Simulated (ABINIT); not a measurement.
# Single-point calculation, with input and output: ZnO

The run: single-point calculation of ZnO (P6₃mc, 4 atoms in the cell). Method and program: Kohn-Sham DFT of a periodic cell, r2SCAN, JTH PAW PBE v2.0, no spin polarisation (ABINIT 10.8.3).

The structure derives from an entry of the Crystallography Open Database.

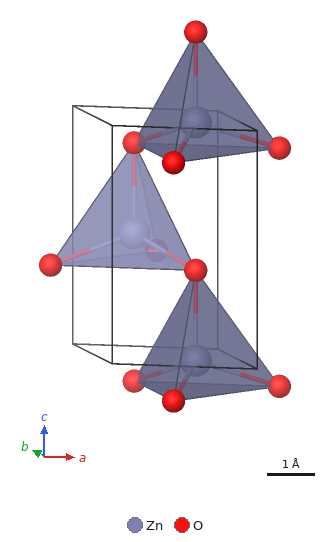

Fig. 1: The structure as given in the input (polyhedral view of the cell of the calculation, seen slightly off an axis; polyhedra are completed across the faces of the cell). An atom can appear more than once, as a periodic image.

Summary:

- outcome: converged
- space group (tolerance 0.01 Å): P6₃mc (186)
- electrons treated: 36
- free energy: −4006.2663 eV
- Fermi energy: 6.395 eV
- gap on the k-point mesh: 1.21 eV
- pressure: −1.20 GPa
- largest force (length of the vector): 0.073 eV/Å
- hardware: 4 threads of Arm Neoverse V1, 24 GiB of memory available, shared host
- wall time: 2 min (CPU time 8.1 min)
- peak memory: 0.48 GiB

Input file:
```
pp_dirpath "./"
pseudos "Zn.GGA_PBE-JTH.xml, O.GGA_PBE-JTH.xml"

acell 3.249308 3.249308 5.205709 Angstrom
rprim
     1.0000000000     0.0000000000     0.0000000000
    -0.5000000000     0.8660254038     0.0000000000
     0.0000000000     0.0000000000     1.0000000000
ntypat 2
znucl 30 8
natom 4
typat 1 1 2 2
xred
     0.6666666667     0.3333333333     0.0000000000
     0.3333333333     0.6666666667     0.5000000000
     0.3333333333     0.6666666667     0.8790100000
     0.6666666667     0.3333333333     0.3790100000

ecut 28.0
pawecutdg 50.0

kptopt 1
ngkpt 7 7 4
nshiftk 1
shiftk 0.0 0.0 0.0

ixc -497498
usekden 1
pawxcdev 0

nband 22
occopt 3
tsmear 0.00183747

nstep 100
tolvrs 1.0e-7

iomode 3
prtwf 0
prtden 0
prteig 0
prtebands 0
enunit 1
```

Launched with:
```bash
mpirun --bind-to none -np 4 abinit run.abi > log 2>&1
```

What the program printed:
```
.Version 10.8.3 of ABINIT
 Symmetries : space group P6_3 m c (#186); Bravais hP (primitive hexag.)
================================================================================
 Values of the parameters that define the memory need of the present run
     intxc =       0    ionmov =       0      iscf =      17    lmnmax =      18
     lnmax =       6     mgfft =      48  mpssoang =       3    mqgrid =    3132
     natom =       4  nloc_mem =       2    nspden =       1   nspinor =       1
    nsppol =       1      nsym =      12    n1xccc =       1    ntypat =       2
    occopt =       3   xclevel =       2
       mpw =        2291          nfft =       43200          nkpt =          24
Pmy_natom=         1
 PAW method is used; the additional fine FFT grid is defined by:
   mgfftf=        64    nfftf =    102400
================================================================================
================================================================================

--------------------------------------------------------------------------------
------------- Echo of variables that govern the present computation ------------
--------------------------------------------------------------------------------
 -outvars: echo values of preprocessed input variables --------
            acell      6.1403022187E+00  6.1403022187E+00  9.8373643012E+00 Bohr
              amu      6.53900000E+01  1.59994000E+01
             ecut      2.80000000E+01 Hartree
           enunit           1
              ixc     -497498
         kptrlatt        7    0    0      0    7    0      0    0    4
          kptrlen      3.93494572E+01
            natom           4
            nband          22
            ngfft          30      30      48
          ngfftdg          40      40      64
             nkpt          24
            nstep         100
             nsym          12
           ntypat           2
           occopt           3
        pawecutdg      5.00000000E+01 Hartree
         pawxcdev           0
           prtden           0
        prtebands           0
           prteig           0
          prtkden           1
            prtwf           0
            rprim      1.0000000000E+00  0.0000000000E+00  0.0000000000E+00
                      -5.0000000000E-01  8.6602540380E-01  0.0000000000E+00
                       0.0000000000E+00  0.0000000000E+00  1.0000000000E+00
          spgroup         186
           tolvrs      1.00000000E-07
           tsmear      1.83747000E-03 Hartree
            typat      1  1  2  2
          usekden           1
           useylm           1
           xangst      1.6246540000E+00  9.3799442426E-01  0.0000000000E+00
                       6.5619490340E-17  1.8759888485E+00  2.6028545000E+00
                       6.5619490340E-17  1.8759888485E+00  4.5758702681E+00
                       1.6246540000E+00  9.3799442426E-01  1.9730157681E+00
            xcart      3.0701511094E+00  1.7725525695E+00  0.0000000000E+00
                       1.2400286527E-16  3.5451051389E+00  4.9186821506E+00
                       1.2400286527E-16  3.5451051389E+00  8.6471415944E+00
                       3.0701511094E+00  1.7725525695E+00  3.7284594438E+00
             xred      6.6666666667E-01  3.3333333333E-01  0.0000000000E+00
                       3.3333333333E-01  6.6666666667E-01  5.0000000000E-01
                       3.3333333333E-01  6.6666666667E-01  8.7901000000E-01
                       6.6666666667E-01  3.3333333333E-01  3.7901000000E-01
            znucl       30.00000    8.00000

================================================================================

 chkinp: Checking input parameters for consistency.

================================================================================
== DATASET  1 ==================================================================

--- !DatasetInfo
iteration_state: {dtset: 1, }
dimensions: {natom: 4, nkpt: 24, mband: 22, nsppol: 1, nspinor: 1, nspden: 1, mpw: 2291, }
cutoff_energies: {ecut:  28.0, pawecutdg:  50.0, }
electrons: {nelect:   3.60000000E+01, charge:   0.00000000E+00, occopt:   3.00000000E+00, tsmear:   1.83747000E-03, }
meta: {optdriver: 0, ionmov: 0, optcell: 0, iscf: 17, paral_kgb: 0, }
...

 Real(R)+Recip(G) space primitive vectors, cartesian coordinates (Bohr,Bohr^-1):
 R(1)=  6.1403022  0.0000000  0.0000000  G(1)=  0.1628584  0.0940264  0.0000000
 R(2)= -3.0701511  5.3176577  0.0000000  G(2)=  0.0000000  0.1880527  0.0000000
 R(3)=  0.0000000  0.0000000  9.8373643  G(3)=  0.0000000  0.0000000  0.1016532
 Unit cell volume ucvol=  3.2120987E+02 bohr^3
 Angles (23,13,12)=  9.00000000E+01  9.00000000E+01  1.20000000E+02 degrees

 Coarse grid specifications (used for wave-functions):

 getcut: wavevector=  0.0000  0.0000  0.0000  ngfft=  30  30  48
         ecut(hartree)=     28.000   => boxcut(ratio)=   2.04842

 Fine grid specifications (used for densities):

 getcut: wavevector=  0.0000  0.0000  0.0000  ngfft=  40  40  64
         ecut(hartree)=     50.000   => boxcut(ratio)=   2.04386

--- Pseudopotential description ------------------------------------------------
- pspini: atom type   1  psp file is ./Zn.GGA_PBE-JTH.xml
 Pseudopotential format is: paw10
 basis_size (lnmax)=  6 (lmn_size= 18), orbitals=   0   0   1   1   2   2
 Spheres core radius: rc_sph= 2.30769763
 Shapefunction is SIN type: shapef(r)=[sin(pi*r/rshp)/(pi*r/rshp)]**2
 Radius for shape functions =  1.80965103
 Compensation charge density is not taken into account in XC energy/potential

- pspini: atom type   2  psp file is ./O.GGA_PBE-JTH.xml
 Pseudopotential format is: paw10
 basis_size (lnmax)=  4 (lmn_size=  8), orbitals=   0   0   1   1
 Spheres core radius: rc_sph= 1.41465230
 Shapefunction is SIN type: shapef(r)=[sin(pi*r/rshp)/(pi*r/rshp)]**2
 Radius for shape functions =  1.20231231
 Compensation charge density is not taken into account in XC energy/potential

   9.24308564E+02                                ecore*ucvol(ha*bohr**3)
--------------------------------------------------------------------------------

================================================================================

--- !BeginCycle
iteration_state: {dtset: 1, }
solver: {iscf: 17, nstep: 100, nline: 4, wfoptalg: 10, }
tolerances: {tolvrs: 1.00E-07, }
...

     iter   Etot(hartree)      deltaE(h)  residm     nres2
 ETOT  1  -145.75901718482    -1.458E+02 1.086E+01 1.872E+01
 ETOT  2  -147.42811226788    -1.669E+00 9.551E-01 1.104E+02
 ETOT  3  -147.26409770652     1.640E-01 1.955E-01 4.982E+01
 ETOT  4  -147.14965292571     1.144E-01 2.272E-01 5.122E+00
 ETOT  5  -147.24846844415    -9.882E-02 5.855E-02 3.121E+01
 ETOT  6  -147.25669402178    -8.226E-03 1.766E-02 2.097E+01
 ETOT  7  -147.25355963447     3.134E-03 6.646E-03 1.962E+01
 ETOT  8  -147.26197593408    -8.416E-03 6.471E-03 2.407E+01
 ETOT  9  -147.22974207728     3.223E-02 3.572E-03 1.219E+01
 ETOT 10  -147.23374043859    -3.998E-03 2.291E-03 8.591E+00
 ETOT 11  -147.23513244145    -1.392E-03 1.845E-03 8.757E+00
 ETOT 12  -147.23697467834    -1.842E-03 9.524E-04 9.113E+00
 ETOT 13  -147.23525834280     1.716E-03 4.111E-04 8.596E+00
 ETOT 14  -147.22773140458     7.527E-03 3.053E-03 1.903E-01
 ETOT 15  -147.23195456933    -4.223E-03 1.290E-02 1.472E+00
 ETOT 16  -147.23418631582    -2.232E-03 8.639E-04 2.415E+00
 ETOT 17  -147.23112759473     3.059E-03 5.892E-04 1.139E+00
 ETOT 18  -147.22900045851     2.127E-03 6.027E-04 4.952E-01
 ETOT 19  -147.22732586727     1.675E-03 1.671E-03 4.671E-02
 ETOT 20  -147.22740496906    -7.910E-05 1.247E-03 4.967E-02
 ETOT 21  -147.22779726375    -3.923E-04 3.671E-03 1.183E-01
 ETOT 22  -147.22787105517    -7.379E-05 7.650E-05 1.710E-01
 ETOT 23  -147.22772405173     1.470E-04 3.105E-04 9.209E-02
 ETOT 24  -147.22783385085    -1.098E-04 1.416E-04 2.238E-01
 ETOT 25  -147.22819396598    -3.601E-04 1.242E-04 5.114E-01
 ETOT 26  -147.22737219649     8.218E-04 4.112E-04 3.174E-02
 ETOT 27  -147.22756972196    -1.975E-04 2.871E-05 1.298E-04
 ETOT 28  -147.22757553747    -5.816E-06 1.592E-05 2.266E-03
 ETOT 29  -147.22757610552    -5.680E-07 3.791E-06 2.640E-03
 ETOT 30  -147.22757129084     4.815E-06 3.904E-06 1.100E-04
 ETOT 31  -147.22757529523    -4.004E-06 1.842E-06 1.825E-03
 ETOT 32  -147.22757584483    -5.496E-07 4.819E-07 2.202E-03
 ETOT 33  -147.22757439723     1.448E-06 4.434E-07 1.535E-03
 ETOT 34  -147.22757340725     9.900E-07 2.884E-07 6.586E-04
 ETOT 35  -147.22757236754     1.040E-06 1.556E-06 8.951E-06
 ETOT 36  -147.22757272396    -3.564E-07 1.813E-07 9.495E-05
 ETOT 37  -147.22757266657     5.739E-08 3.446E-07 6.959E-05
 ETOT 38  -147.22757256352     1.031E-07 5.746E-08 4.458E-06
 ETOT 39  -147.22757256068     2.842E-09 1.135E-07 1.561E-07
 ETOT 40  -147.22757256125    -5.681E-10 4.198E-09 5.311E-08

 At SCF step   40       nres2   =  5.31E-08 < tolvrs=  1.00E-07 =>converged.

Result for kinetic energy density :

--------------------------------------------------------------------------------
 Total kinetic energy density [Ha/Bohr^3]
)     Maximum=    2.6860E+00  at reduced coord.    0.3500    0.6750    0.8750
)     Minimum=    1.9148E-03  at reduced coord.    0.0000    0.0000    0.1719
   Integrated=    2.8450E+01
--------------------------------------------------------------------------------

 Cartesian components of stress tensor (hartree/bohr^3)
  sigma(1 1)=  5.91153127E-05  sigma(3 2)=  0.00000000E+00
  sigma(2 2)=  5.91153124E-05  sigma(3 1)=  0.00000000E+00
  sigma(3 3)=  3.64137831E-06  sigma(2 1)=  0.00000000E+00

--- !ResultsGS
iteration_state: {dtset: 1, }
comment   : Summary of ground state results
lattice_vectors:
- [  6.1403022,   0.0000000,   0.0000000, ]
- [ -3.0701511,   5.3176577,   0.0000000, ]
- [  0.0000000,   0.0000000,   9.8373643, ]
lattice_lengths: [   6.14030,    6.14030,    9.83736, ]
lattice_angles: [ 90.000,  90.000, 120.000, ] # degrees, (23, 13, 12)
lattice_volume:   3.2120987E+02
convergence: {deltae: -5.681E-10, res2:  5.311E-08, residm:  4.198E-09, diffor: null, }
etotal    :  -1.47227573E+02
entropy   :   0.00000000E+00
fermie    :   2.35014188E-01
cartesian_stress_tensor: # hartree/bohr^3
- [  5.91153127E-05,   0.00000000E+00,   0.00000000E+00, ]
- [  0.00000000E+00,   5.91153124E-05,   0.00000000E+00, ]
- [  0.00000000E+00,   0.00000000E+00,   3.64137831E-06, ]
pressure_GPa:  -1.1952E+00
xred      :
- [  6.6667E-01,   3.3333E-01,   0.0000E+00, Zn]
- [  3.3333E-01,   6.6667E-01,   5.0000E-01, Zn]
- [  3.3333E-01,   6.6667E-01,   8.7901E-01,  O]
- [  6.6667E-01,   3.3333E-01,   3.7901E-01,  O]
cartesian_forces: # hartree/bohr
- [ -5.26223979E-28,   0.00000000E+00,  -1.41549289E-03, ]
- [  1.75407993E-28,   1.21526222E-27,  -1.41549289E-03, ]
- [ -5.26223979E-28,  -1.21526222E-27,   1.41549289E-03, ]
- [  8.77039966E-28,   0.00000000E+00,   1.41549289E-03, ]
force_length_stats: {min:   1.41549289E-03, max:   1.41549289E-03, mean:   1.41549289E-03, }
...

 Integrated electronic density in atomic spheres:
 ------------------------------------------------
 Atom  Sphere_radius  Integrated_density
    1        2.30770         10.86723852
    2        2.30770         10.86723852
    3        1.41465          4.55655860
    4        1.41465          4.55655860

================================================================================

 ----iterations are completed or convergence reached----

 Mean square residual over all n,k,spin=   17.981E-11; max=  41.978E-10
 reduced coordinates (array xred) for    4 atoms
       0.666666666667      0.333333333333      0.000000000000
       0.333333333333      0.666666666667      0.500000000000
       0.333333333333      0.666666666667      0.879010000000
       0.666666666667      0.333333333333      0.379010000000
 rms dE/dt=  8.0501E-03; max dE/dt=  1.3207E-02; dE/dt below (all hartree)
    1       0.000000000000     -0.000000000000      0.013207166165
    2       0.000000000000     -0.000000000000      0.013207166165
    3       0.000000000000     -0.000000000000     -0.014642272368
    4      -0.000000000000     -0.000000000000     -0.014642272368

 cartesian coordinates (angstrom) at end:
    1      1.62465400000000     0.93799442425686     0.00000000000000
    2      0.00000000000000     1.87598884851371     2.60285450000000
    3      0.00000000000000     1.87598884851371     4.57587026809000
    4      1.62465400000000     0.93799442425686     1.97301576809000

 cartesian forces (hartree/bohr) at end:
    1     -0.00000000000000     0.00000000000000    -0.00141549289424
    2      0.00000000000000     0.00000000000000    -0.00141549289424
    3     -0.00000000000000    -0.00000000000000     0.00141549289424
    4      0.00000000000000     0.00000000000000     0.00141549289424
 frms,max,avg= 8.1723520E-04 1.4154929E-03   0.000E+00  0.000E+00  7.294E-05 h/b

 cartesian forces (eV/Angstrom) at end:
    1     -0.00000000000000     0.00000000000000    -0.07278757116946
    2      0.00000000000000     0.00000000000000    -0.07278757116946
    3     -0.00000000000000    -0.00000000000000     0.07278757116946
    4      0.00000000000000     0.00000000000000     0.07278757116946
 frms,max,avg= 4.2023924E-02 7.2787571E-02   0.000E+00  0.000E+00  3.751E-03 e/A
 length scales=  6.140302218721  6.140302218721  9.837364301173 bohr
              =  3.249308000000  3.249308000000  5.205709000000 angstroms
 Fermi (or HOMO) energy (eV) =   6.39506   Average Vxc (eV)= -10.56984
 Eigenvalues (   eV  ) for nkpt=  24  k points:
 kpt#   1, nband= 22, wtk=  0.00510, kpt=  0.0000  0.0000  0.0000 (reduced coord)
 -13.31175  -12.61787   -0.06748   -0.06748   -0.02601    0.08769    0.14441    0.14441
   1.18404    1.18404    1.39368    1.39368    1.64972    4.93419    4.93419    5.68681
   5.76258    5.76258    6.97156   11.58073   14.61411   19.40728
 prteigrs : prtvol=0 or 1, do not print more k-points.

--- !EnergyTerms
iteration_state     : {dtset: 1, }
comment             : Components of total free energy in Hartree
kinetic             :  2.84495808580520E+01
hartree             :  4.07225318165349E+01
xc                  : -9.07956719704352E+00
Ewald energy        : -1.08873348688041E+02
psp_core            :  2.87758457173554E+00
local_psp           : -1.49807879489395E+02
PAW spherical_terms :  4.84835510765978E+01
internal            : -1.47227547051559E+02
'-kT*entropy'       : -4.99639988627176E-09
total_energy        : -1.47227547056556E+02
total_energy_eV     : -4.00626564900428E+03
...

--- !EnergyTermsDC
iteration_state     : {dtset: 1, }
comment             : '"Double-counting" decomposition of free energy'
band_energy         :  2.53964649417906E-01
Ewald energy        : -1.08873348688041E+02
psp_core            :  2.87758457173554E+00
xc_dc               : -3.77390667265316E+01
PAW spherical_terms : -3.74670636283002E+00
internal            : -1.47227572556249E+02
'-kT*entropy'       : -4.99639988627176E-09
total_energy_dc     : -1.47227572561245E+02
total_energy_dc_eV  : -4.00626634302224E+03
...

--- !EnergyTermsWithPAWCore
iteration_state     : {dtset: 1, }
comment             : 'Components of total free energy, including PAW core contributions'
Total energy        : -3.74329065769825E+03
Total energy DC     : -3.74329068320294E+03
Total energy (eV)   : -1.01860127917599E+05
Total energy DC (eV): -1.01860128611617E+05
...

 Cartesian components of stress tensor (hartree/bohr^3)
  sigma(1 1)=  5.91153127E-05  sigma(3 2)=  0.00000000E+00
  sigma(2 2)=  5.91153124E-05  sigma(3 1)=  0.00000000E+00
  sigma(3 3)=  3.64137831E-06  sigma(2 1)=  0.00000000E+00

-Cartesian components of stress tensor (GPa)         [Pressure= -1.1952E+00 GPa]
- sigma(1 1)=  1.73923255E+00  sigma(3 2)=  0.00000000E+00
- sigma(2 2)=  1.73923254E+00  sigma(3 1)=  0.00000000E+00
- sigma(3 3)=  1.07133049E-01  sigma(2 1)=  0.00000000E+00

== END DATASET(S) ==============================================================
================================================================================

 -outvars: echo values of variables after computation  --------
            acell      6.1403022187E+00  6.1403022187E+00  9.8373643012E+00 Bohr
           etotal     -1.4722757256E+02
            fcart     -5.2622397932E-28  0.0000000000E+00 -1.4154928942E-03
                       1.7540799311E-28  1.2152622244E-27 -1.4154928942E-03
                      -5.2622397932E-28 -1.2152622244E-27  1.4154928942E-03
                       8.7703996554E-28  0.0000000000E+00  1.4154928942E-03
            rprim      1.0000000000E+00  0.0000000000E+00  0.0000000000E+00
                      -5.0000000000E-01  8.6602540380E-01  0.0000000000E+00
                       0.0000000000E+00  0.0000000000E+00  1.0000000000E+00
           strten      5.9115312710E-05  5.9115312386E-05  3.6413783130E-06
                       0.0000000000E+00  0.0000000000E+00  0.0000000000E+00
           xangst      1.6246540000E+00  9.3799442426E-01  0.0000000000E+00
                       6.5619490340E-17  1.8759888485E+00  2.6028545000E+00
                       6.5619490340E-17  1.8759888485E+00  4.5758702681E+00
                       1.6246540000E+00  9.3799442426E-01  1.9730157681E+00
             xred      6.6666666667E-01  3.3333333333E-01  0.0000000000E+00
                       3.3333333333E-01  6.6666666667E-01  5.0000000000E-01
                       3.3333333333E-01  6.6666666667E-01  8.7901000000E-01
                       6.6666666667E-01  3.3333333333E-01  3.7901000000E-01
 Calculation completed.
```
